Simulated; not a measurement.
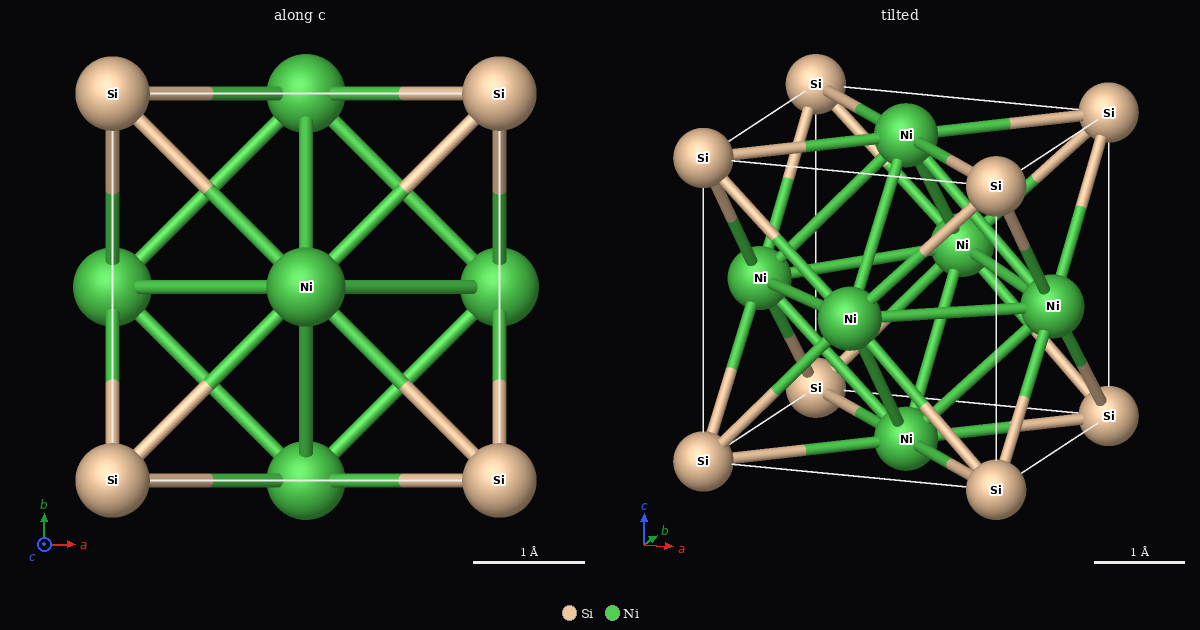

This ball-and-stick model is shown along the c axis and slightly off an axis. The frame is the conventional unit cell; atoms at its boundary are shown with their periodic copies.

SiNi3, space group P-4m2 (No. 115), a = 3.51 Å, b = 3.51 Å, c = 3.51 Å, α = 90.00°, β = 90.00°, γ = 90.00°.

Level of theory and settings: unnamed code, DFT PBE, scalar-relativistic, plane waves, PAW, wavefunction cutoff 420 eV, k-points about 0.13 Å⁻¹ apart, Gaussian smearing of 0.15 eV, no spin polarisation (a spin-restricted run, not always the ground state).

**How large a gap does the method give, if there is one?**

No gap: in this calculation bands cross the Fermi level.

**What is the computed pressure?**

The computed pressure is 0.5 GPa (compressed: it would expand).

Origin of the cell: a structure as deposited in the Crystallography Open Database. The cell was then strained or its atoms displaced on purpose. It was run through an electronic-structure code as a DFT input.

The PBE single point behind this (8 atoms in its input) took 55 s (wall time) on 2 threads of Intel Xeon Platinum 8375C (Ice Lake), with a peak memory of 1 GiB. The host was shared, so the time is rough. The program was a development build.
